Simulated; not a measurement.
System: SiNi, space group P2_13 (No. 198).

Structure:
```xyz
16
Lattice="0.0000 -4.4680 0.0000 0.0000 0.0000 -4.4680 8.9360 0.0000 0.0000" Properties=species:S:1:pos:R:3 pbc="T T T"
Si    1.5480   -0.6860   -0.6860
Si    6.0160   -0.6860   -0.6860
Si    0.6860   -3.7820   -2.9200
Si    5.1540   -3.7820   -2.9200
Si    8.2500   -1.5480   -3.7820
Si    3.7820   -1.5480   -3.7820
Si    7.3880   -2.9200   -1.5480
Si    2.9200   -2.9200   -1.5480
Ni    7.3677   -3.8023   -3.8023
Ni    2.8997   -3.8023   -3.8023
Ni    8.2703   -0.6657   -1.5683
Ni    3.8023   -0.6657   -1.5683
Ni    0.6657   -2.8997   -0.6657
Ni    5.1337   -2.8997   -0.6657
Ni    1.5683   -1.5683   -2.8997
Ni    6.0363   -1.5683   -2.8997
```

Computed with an electronic-structure code: rigid slide of a crystal across a plane by tilting cell vector c, one fault a cell, unrelaxed, by plane-wave density functional theory with PAW datasets, free energies less that of the undisturbed cell; scalar-relativistic. Level: PBEsol, no spin polarisation.

```tsv
setting	value
wave cutoff	420 eV
k mesh	9×9×5
occupations	Gaussian
smearing width	0.15 eV
k shift	(0, 0, 0) (mesh steps)
start	relaxed
height of the cut	0 (fraction of cell vector c)
slip vector	(1, 0) (multiples of cell vectors a and b)
```

The points at slip 0.6, 0.7, 0.8 and 0.9 follow from computed ones by symmetry.

What does the calculation give for the fault energy and shear traction against slip? The slip takes the values 0.0, 0.1, 0.2, 0.3, 0.4, 0.5, 0.6, 0.7, 0.8, 0.9.

The highest fault energy among the points, a lower bound to the barrier to rigid slip along this vector, is 11200 mJ/m² at slip 0.5; no local minimum, hence no metastable fault, shows among the points. The shear traction goes from 0 GPa at slip 0.0 to −20 GPa at 0.9, not monotonically, with a high of 86 GPa at 0.3 and a low of −86 GPa at 0.7. The spacing at cut is 1.33 Å.

| slip (fraction of the slip vector) | fault energy (mJ/m²) | shear traction (GPa) |
| --- | --- | --- |
| 0.0 | 0.0 | 0 |
| 0.1 | 438.6 | 20 |
| 0.2 | 1963.4 | 50 |
| 0.3 | 5043.1 | 86 |
| 0.4 | 9093.7 | 83 |
| 0.5 | 11184.1 | 0 |
| 0.6 | 9093.7 | −83 |
| 0.7 | 5043.1 | −86 |
| 0.8 | 1963.4 | −50 |
| 0.9 | 438.6 | −20 |

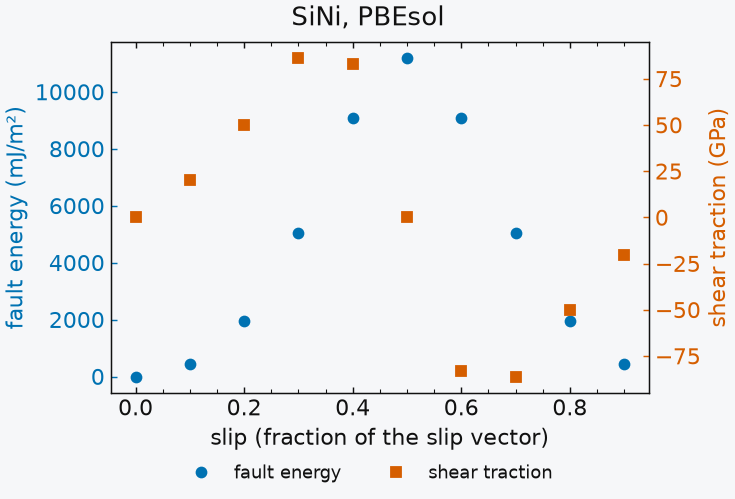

Caveats: atoms far too close at some points of the scan; no spin polarisation, a magnetic state may lie lower.

Time and hardware: 6 of the runs behind this (PBEsol single point; inputs of 16 atoms) needed 36 s to 1.8 min of wall time each (median 78 s), on 2 threads of AMD EPYC 9R45 (Zen 5). Launch command: `dft run input.yaml --threads 2 --pin off --max-ram 5120MiB --backend cpu --events-out ev --progress --plain --runs-dir out`. The hosts were shared, and the program was a development build.
